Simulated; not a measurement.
System: rocksalt KI, space group Fm-3m, 2 atoms in the primitive cell, relaxed with r2SCAN; cubic a = 7.089 Å. Run without spin-orbit coupling: PBE, built-in PAW set, 6×6×6 k mesh, 420 eV cutoff, Fermi-Dirac smearing of 0.02 eV. Run with it: PBE, built-in PAW set, 6×6×6 k mesh, 420 eV cutoff, fixed occupations. Neither carries moments.

Without spin-orbit coupling the direct gap is 3.94 eV at Γ.

What does spin-orbit coupling change near the gap?

The threefold valence top at Γ (six states with spin) splits into a fourfold level on top and a twofold one 1.02 eV below it, the split-off level. The vertical gap goes from 3.94 to 3.62 eV at Γ. A third of the splitting is 0.34 eV, which accounts for the change at Γ: the fourfold level rises by about that much. The smallest gap over all k points computed narrows from 3.94 eV (valence top at Γ, conduction bottom at Γ) to 3.62 eV.

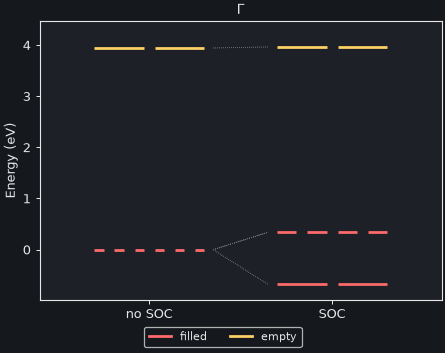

Levels at Γ, each bar one state with spin counted. Zero is the valence top without spin-orbit coupling, and the two sets are aligned on the mean of the six top valence states at Γ.

LDA, GGA and most meta-GGA functionals understate gaps.

Of two timed runs behind this (inputs of 2 atoms), the shorter took 1.7 s of wall time and the longer 19 s, on 2 threads of AMD EPYC 7R13 (Zen 3), plus one NVIDIA H100 GPU for one of the runs. Of these: PBE band structure, 1.7 s on 2 threads. The hosts were shared, and the program was a development build.
